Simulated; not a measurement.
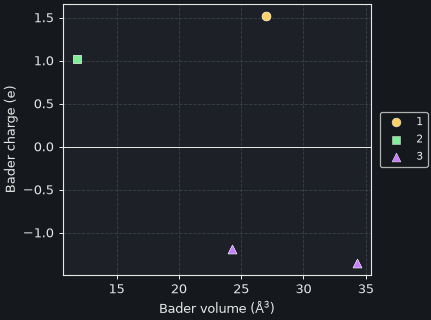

Bader charges of the atoms (positive: electrons lost), against the volumes of their basins.

System: BaCoS₂, space group P2/c (No. 13), 8 atoms in the cell, a database entry, rescaled.

DFT with r2SCAN, PAW plane waves, Ueff = 3.75 eV on Co d, spin-polarised, 6×2×4 k mesh, 500 eV cutoff, Fermi-Dirac smearing of 0.1 eV.

Question: Which number is which element?

Answer: 1 is Ba; 2 is Co; 3 is S. The Bader charges are Ba +1.52 e, Co +1.02 e and S from −1.35 to −1.19 e.

The run behind this (8 atoms in its input) took 3.1 min of wall time on one thread (processor not recorded). The program was a development build.
